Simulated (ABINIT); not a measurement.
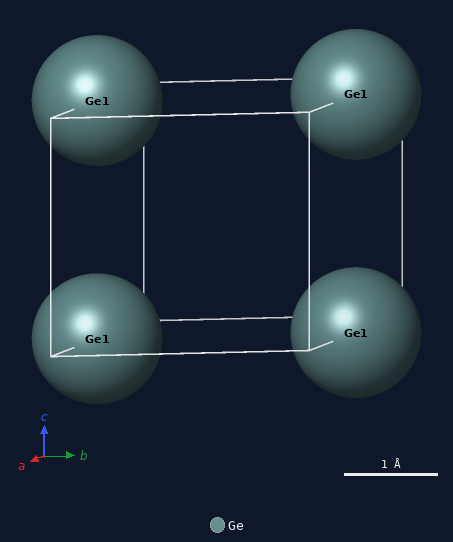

The structure as given in the input (spheres-only view of the cell of the calculation, set on other vectors, seen slightly off an axis; atoms are numbered from 1 in the order of the input). An atom can appear more than once, as a periodic image.

# Elastic calculation of Ge (part 1 of 2)

Ge (1 atom in the cell), computed with Kohn-Sham DFT of a periodic cell, PBEsol, PseudoDojo NC SR PBEsol v0.4.1 standard, no spin polarisation (ABINIT 10.8.3).

The structure derives from a Materials Project entry.

Log
```
.Version 10.8.3 of ABINIT
 DATASET    1 : space group Cm m m (# 65); Bravais oC (1-face-center ortho.)
================================================================================
 Values of the parameters that define the memory need for DATASET  1.
     intxc =       0    ionmov =       0      iscf =       7    lmnmax =       6
     lnmax =       6     mgfft =      32  mpssoang =       3    mqgrid =    3001
     natom =       1  nloc_mem =       1    nspden =       1   nspinor =       1
    nsppol =       1      nsym =       8    n1xccc =    2501    ntypat =       1
    occopt =       3   xclevel =       2
       mpw =        1456          nfft =       30720          nkpt =          84
================================================================================
================================================================================

 DATASET    2 : space group Cm m m (# 65); Bravais oC (1-face-center ortho.)
================================================================================
 Values of the parameters that define the memory need for DATASET  2 (RF).
     intxc =       0      iscf =       7    lmnmax =       6     lnmax =       6
     mgfft =      32  mpssoang =       3    mqgrid =    3001     natom =       1
  nloc_mem =       1    nspden =       1   nspinor =       1    nsppol =       1
      nsym =       8    n1xccc =    2501    ntypat =       1    occopt =       3
   xclevel =       2
      nfft =       30720          nkpt =         256
================================================================================
================================================================================

--------------------------------------------------------------------------------
------------- Echo of variables that govern the present computation ------------
--------------------------------------------------------------------------------
 -outvars: echo values of preprocessed input variables --------
            acell      1.8897261259E+00  1.8897261259E+00  1.8897261259E+00 Bohr
              amu      7.26100000E+01
          chkprim           0
      chksymtnons           0
             ecut      3.90000000E+01 Hartree
           ecutsm      5.00000000E-01 Hartree
           getwfk1          0
           getwfk2          1
              ixc     -116133
           jdtset        1    2
                       outvar_i_n : Printing only first  50 k-points.
           kptopt1          1
           kptopt2          2
         kptrlatt        8    0    0      0    8    0      0    0    8
          kptrlen      3.95069130E+01
            natom           1
            nband1         15
            nband2         15
           nbdbuf1          4
           nbdbuf2          2
           ndtset           2
            ngfft          32      32      30
             nkpt1         84
             nkpt2        256
            nline1          6
            nline2          4
             nqpt1          0
             nqpt2          1
            nstep          80
             nsym           8
           ntypat           1
                       prtocc : prtvol=0, do not print more k-points.
                       prtocc : prtvol=0, do not print more k-points.
           occopt           3
        optdriver1          0
        optdriver2          1
           prtden           0
        prtebands           0
           prteig           0
            prtwf1          1
            prtwf2          0
           rfphon1          0
           rfphon2          1
           rfstrs1          0
           rfstrs2          3
            rprim      1.4223700400E+00 -2.4635826700E+00  0.0000000000E+00
                       1.4223700400E+00  2.4635826700E+00  0.0000000000E+00
                       0.0000000000E+00  0.0000000000E+00  2.6132697500E+00
           shiftk      0.00000000E+00  0.00000000E+00  5.00000000E-01
          spgroup          65
           tolsym      1.00000000E-06
           tolvrs1     1.00000000E-15
           tolvrs2     1.00000000E-08
           tolwfr1     1.00000000E-14
           tolwfr2     0.00000000E+00
           tsmear      1.83746611E-03 Hartree
            typat      1
                       outvars : Printing only first  50 k-points.
           xangst      1.4223700400E+00 -9.8245579136E-17  0.0000000000E+00
            xcart      2.6878898253E+00 -1.8565723765E-16  0.0000000000E+00
             xred      5.0000000000E-01  5.0000000000E-01  0.0000000000E+00
            znucl       32.00000

================================================================================

 chkinp: Checking input parameters for consistency, jdtset=   1.

 chkinp: Checking input parameters for consistency, jdtset=   2.

================================================================================
== DATASET  1 ==================================================================

--- !DatasetInfo
iteration_state: {dtset: 1, }
dimensions: {natom: 1, nkpt: 84, mband: 15, nsppol: 1, nspinor: 1, nspden: 1, mpw: 1456, }
cutoff_energies: {ecut:  39.0, pawecutdg:  -1.0, }
electrons: {nelect:   1.40000000E+01, charge:   0.00000000E+00, occopt:   3.00000000E+00, tsmear:   1.83746611E-03, }
meta: {optdriver: 0, ionmov: 0, optcell: 0, iscf: 7, paral_kgb: 0, }
...

 Real(R)+Recip(G) space primitive vectors, cartesian coordinates (Bohr,Bohr^-1):
 R(1)=  2.6878898 -4.6554965  0.0000000  G(1)=  0.1860195 -0.1073999  0.0000000
 R(2)=  2.6878898  4.6554965  0.0000000  G(2)=  0.1860195  0.1073999  0.0000000
 R(3)=  0.0000000  0.0000000  4.9383641  G(3)=  0.0000000  0.0000000  0.2024962
 Unit cell volume ucvol=  1.2359206E+02 bohr^3
 Angles (23,13,12)=  9.00000000E+01  9.00000000E+01  1.19999305E+02 degrees

 getcut: wavevector=  0.0000  0.0000  0.0000  ngfft=  32  32  30
         ecut(hartree)=     39.000   => boxcut(ratio)=   2.11746

--- Pseudopotential description ------------------------------------------------
- pspini: atom type   1  psp file is ./Ge.upf
  32.00000  14.00000  180301                  znucl, zion, pspdat
12 -116133 2 -1 1560                          pspcod,pspxc,lmax,lloc,mmax
     nproj     2     2     2

   4.32145189E+02                                ecore*ucvol(ha*bohr**3)
--------------------------------------------------------------------------------

================================================================================

--- !BeginCycle
iteration_state: {dtset: 1, }
solver: {iscf: 7, nstep: 80, nline: 6, wfoptalg: 0, }
tolerances: {tolwfr: 1.00E-14, tolvrs: 1.00E-15, }
...

     iter   Etot(hartree)      deltaE(h)  residm     vres2
 ETOT  1  -89.181270100396    -8.918E+01 4.070E-02 3.228E+00
 ETOT  2  -89.196153502862    -1.488E-02 1.112E-07 3.182E-01
 ETOT  3  -89.196237099937    -8.360E-05 5.967E-06 1.542E-03
 ETOT  4  -89.196237239419    -1.395E-07 1.791E-08 6.257E-05
 ETOT  5  -89.196237244405    -4.986E-09 1.051E-09 1.058E-06
 ETOT  6  -89.196237244555    -1.502E-10 1.131E-11 2.283E-09
 ETOT  7  -89.196237244554     4.832E-13 9.649E-14 1.011E-11
 ETOT  8  -89.196237244554     2.558E-13 8.906E-15 2.763E-13
 ETOT  9  -89.196237244554    -2.558E-13 8.867E-15 1.208E-14
 ETOT 10  -89.196237244553     1.052E-12 8.838E-15 1.738E-16

 At SCF step   10  max residual=  8.84E-15 < tolwfr=  1.00E-14 AND vres2   =  1.74E-16 < tolvrs=  1.00E-15 =>converged.

 Cartesian components of stress tensor (hartree/bohr^3)
  sigma(1 1)= -8.61434015E-06  sigma(3 2)=  0.00000000E+00
  sigma(2 2)= -8.67603568E-06  sigma(3 1)=  0.00000000E+00
  sigma(3 3)= -3.23173513E-05  sigma(2 1)=  0.00000000E+00

--- !ResultsGS
iteration_state: {dtset: 1, }
comment   : Summary of ground state results
lattice_vectors:
- [  2.6878898,  -4.6554965,   0.0000000, ]
- [  2.6878898,   4.6554965,   0.0000000, ]
- [  0.0000000,   0.0000000,   4.9383641, ]
lattice_lengths: [   5.37572,    5.37572,    4.93836, ]
lattice_angles: [ 90.000,  90.000, 119.999, ] # degrees, (23, 13, 12)
lattice_volume:   1.2359206E+02
convergence: {deltae:  1.052E-12, res2:  1.738E-16, residm:  8.838E-15, diffor: null, }
etotal    :  -8.91962372E+01
entropy   :   0.00000000E+00
fermie    :   1.96295749E-01
cartesian_stress_tensor: # hartree/bohr^3
- [ -8.61434015E-06,   0.00000000E+00,   0.00000000E+00, ]
- [  0.00000000E+00,  -8.67603568E-06,   0.00000000E+00, ]
- [  0.00000000E+00,   0.00000000E+00,  -3.23173513E-05, ]
pressure_GPa:   4.8650E-01
xred      :
- [  5.0000E-01,   5.0000E-01,   0.0000E+00, Ge]
cartesian_forces: # hartree/bohr
- [ -0.00000000E+00,  -0.00000000E+00,  -0.00000000E+00, ]
force_length_stats: {min:   0.00000000E+00, max:   0.00000000E+00, mean:   0.00000000E+00, }
...

 Integrated electronic density in atomic spheres:
 ------------------------------------------------
 Atom  Sphere_radius  Integrated_density
    1        2.00000         11.49594622
================================================================================

 ----iterations are completed or convergence reached----

 Mean square residual over all n,k,spin=   11.141E-16; max=  88.380E-16
 reduced coordinates (array xred) for    1 atoms
       0.500000000000      0.500000000000      0.000000000000
 rms dE/dt=  0.0000E+00; max dE/dt=  0.0000E+00; dE/dt below (all hartree)
    1       0.000000000000      0.000000000000      0.000000000000

 cartesian coordinates (angstrom) at end:
    1      1.42237004000000    -0.00000000000000     0.00000000000000

 cartesian forces (hartree/bohr) at end:
    1     -0.00000000000000    -0.00000000000000    -0.00000000000000
 frms,max,avg= 0.0000000E+00 0.0000000E+00   0.000E+00  0.000E+00  0.000E+00 h/b

 cartesian forces (eV/Angstrom) at end:
    1     -0.00000000000000    -0.00000000000000    -0.00000000000000
 frms,max,avg= 0.0000000E+00 0.0000000E+00   0.000E+00  0.000E+00  0.000E+00 e/A
 length scales=  1.889726125908  1.889726125908  1.889726125908 bohr
              =  1.000000000000  1.000000000000  1.000000000000 angstroms
 Fermi (or HOMO) energy (hartree) =   0.19630   Average Vxc (hartree)=  -0.42921
 Eigenvalues (hartree) for nkpt=  84  k points:
 kpt#   1, nband= 15, wtk=  0.00391, kpt=  0.0000  0.0000  0.0625 (reduced coord)
  -0.70329   -0.69959   -0.69959   -0.69365   -0.69365   -0.28273    0.43114    0.51466
   0.51467    0.64637    0.72669    0.72670    0.77333    0.77775    1.28924
      occupation numbers for kpt#   1
   2.00000    2.00000    2.00000    2.00000    2.00000    2.00000    0.00000    0.00000
   0.00000    0.00000    0.00000    0.00000    0.00000    0.00000    0.00000
 prteigrs : prtvol=0 or 1, do not print more k-points.

--- !EnergyTerms
iteration_state     : {dtset: 1, }
comment             : Components of total free energy in Hartree
kinetic             :  6.70304241719939E+01
hartree             :  2.23622915125199E+01
xc                  : -2.15988063514482E+01
Ewald energy        : -5.62799671044240E+01
psp_core            :  3.49654488236182E+00
local_psp           : -5.69942175187967E+01
non_local_psp       : -4.72123021225721E+01
internal            : -8.91960325303652E+01
'-kT*entropy'       : -2.04714188024738E-04
total_energy        : -8.91962372445533E+01
total_energy_eV     : -2.42715326334969E+03
band_energy         : -6.94481396372607E+00
...

 Cartesian components of stress tensor (hartree/bohr^3)
  sigma(1 1)= -8.61434015E-06  sigma(3 2)=  0.00000000E+00
  sigma(2 2)= -8.67603568E-06  sigma(3 1)=  0.00000000E+00
  sigma(3 3)= -3.23173513E-05  sigma(2 1)=  0.00000000E+00

-Cartesian components of stress tensor (GPa)         [Pressure=  4.8650E-01 GPa]
- sigma(1 1)= -2.53442637E-01  sigma(3 2)=  0.00000000E+00
- sigma(2 2)= -2.55257783E-01  sigma(3 1)=  0.00000000E+00
- sigma(3 3)= -9.50809303E-01  sigma(2 1)=  0.00000000E+00

================================================================================
== DATASET  2 ==================================================================

--- !DatasetInfo
iteration_state: {dtset: 2, }
dimensions: {natom: 1, nkpt: 256, mband: 15, nsppol: 1, nspinor: 1, nspden: 1, mpw: 1456, }
cutoff_energies: {ecut:  39.0, pawecutdg:  -1.0, }
electrons: {nelect:   1.40000000E+01, charge:   0.00000000E+00, occopt:   3.00000000E+00, tsmear:   1.83746611E-03, }
meta: {optdriver: 1, rfphon: 1, rfstrs: 3, }
...

 mkfilename : getwfk/=0, take file _WFK from output of DATASET   1.

 Real(R)+Recip(G) space primitive vectors, cartesian coordinates (Bohr,Bohr^-1):
 R(1)=  2.6878898 -4.6554965  0.0000000  G(1)=  0.1860195 -0.1073999  0.0000000
 R(2)=  2.6878898  4.6554965  0.0000000  G(2)=  0.1860195  0.1073999  0.0000000
 R(3)=  0.0000000  0.0000000  4.9383641  G(3)=  0.0000000  0.0000000  0.2024962
 Unit cell volume ucvol=  1.2359206E+02 bohr^3
 Angles (23,13,12)=  9.00000000E+01  9.00000000E+01  1.19999305E+02 degrees
 setup1 : take into account q-point for computing boxcut.

 getcut: wavevector=  0.0000  0.0000  0.0000  ngfft=  32  32  30
         ecut(hartree)=     39.000   => boxcut(ratio)=   2.11746
--------------------------------------------------------------------------------

 symkchk : k-point set has full space-group symmetry.

 ==>  initialize data related to q vector <==

 The list of irreducible perturbations for this q vector is:
    1)    idir= 1    ipert=   1
    2)    idir= 3    ipert=   1
    3)    idir= 1    ipert=   4
    4)    idir= 2    ipert=   4
    5)    idir= 3    ipert=   4
    6)    idir= 1    ipert=   5
    7)    idir= 2    ipert=   5
    8)    idir= 3    ipert=   5

================================================================================

 The perturbation idir=   2  ipert=   1 is
 symmetric of a previously calculated perturbation.
 So, its SCF calculation is not needed.

--------------------------------------------------------------------------------
 Perturbation wavevector (in red.coord.)   0.000000  0.000000  0.000000
 Perturbation : displacement of atom   1   along direction   1
 Found     2 symmetries that leave the perturbation invariant.
 symkpt : the number of k-points, thanks to the symmetries,
 is reduced to   136 .

--------------------------------------------------------------------------------

--------------------------------------------------------------------------------

 dfpt_looppert : total number of electrons, from k and k+q
  fully or partially occupied states are    1.400000E+01 and    1.400000E+01.
 Initialisation of the first-order wave-functions :
  ireadwf=   0

--- !BeginCycle
iteration_state: {dtset: 2, }
solver: {iscf: 7, nstep: 80, nline: 4, wfoptalg: 0, }
tolerances: {tolvrs: 1.00E-08, }
...
```
